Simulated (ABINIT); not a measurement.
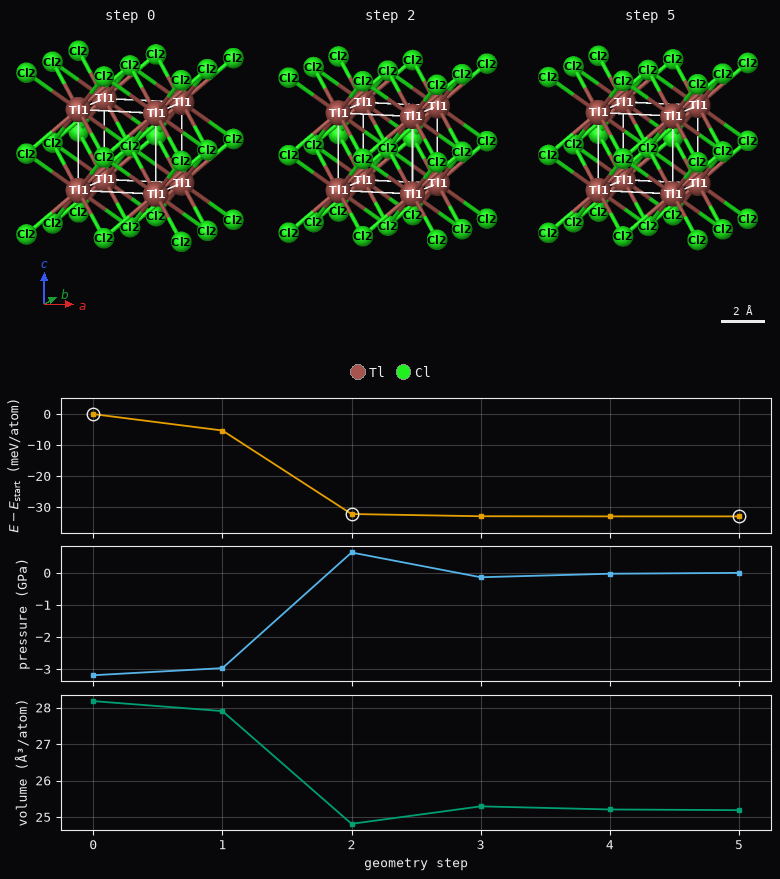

Frames of a relaxation of a crystal of TlCl (set up in Pm-3m), marked on the history of the run. A ball-and-stick model of the cell of the calculation, seen slightly off an axis.

The run lets cell and atoms move.

These are results of ABINIT, Kohn-Sham DFT of a periodic cell, LDA, HGH LDA semicore, not measurements.

The input:
```
pp_dirpath "./"
pseudos "Tl_sc.hgh, Cl.hgh"

acell 7.2452099618 7.2452099618 7.2452099618
rprim
     1.0000000000     0.0000000000     0.0000000000
     0.0000000000     1.0000000000     0.0000000000
     0.0000000000     0.0000000000     1.0000000000
ntypat 2
znucl 81 17
natom 2
typat 1 2
chkprim 0
chksymtnons 0
tolsym 1.0e-6
xred
            0.0            0.0            0.0
            1/2            1/2            1/2

ecut 32.0
ecutsm 0.5

kptopt 1
ngkpt 5 5 5
nshiftk 1
shiftk 0.0 0.0 0.0

ixc 7

nband 14
occopt 3
tsmear 0.00183747

nstep 80
tolvrs 1.0e-12

iomode 3
prteig 0
prtebands 0
prtwf 0
prtden 0

ionmov 2
optcell 2
ntime 50
tolmxf 2.0e-5
dilatmx 1.08
```

Run as
```bash
abinit run.abi > log 2>&1
```

**What happens along the run?**

After 5 geometry steps the energy has fallen by 33.0 meV per atom. All forces vanish by symmetry, so only the cell relaxes. Pressure: −3.19 GPa at the start and 0.00 GPa at the end. The atoms keep their places relative to the cell (all moves are under 0.005 Å). Cell: a = b = c 3.834 → 3.693 Å (−3.7 %). Volume −10.6 %. Near-neighbour distances that change, for instance: Tl1–Cl2 3.320 → 3.198 Å. The space group stays Pm-3m (No. 221). From step 0 to 2: volume −11.9 %, energy −32.2 meV per atom. From step 2 to 5: volume +1.5 %, energy −0.8 meV per atom.

```csv
step,"E − E(0), meV/atom","pressure, GPa","volume, Å³/atom"
0,0.00,-3.19,28.179
1,-5.29,-2.97,27.905
2,-32.22,0.64,24.814
3,-32.93,-0.13,25.293
4,-32.98,-0.02,25.208
5,-32.98,0.00,25.189
```

Cost: the LDA cell relaxation behind this (2 atoms in its input) took 78 s of wall time on one thread of Intel Xeon at 2.7 GHz. The host was shared, so the time is rough.
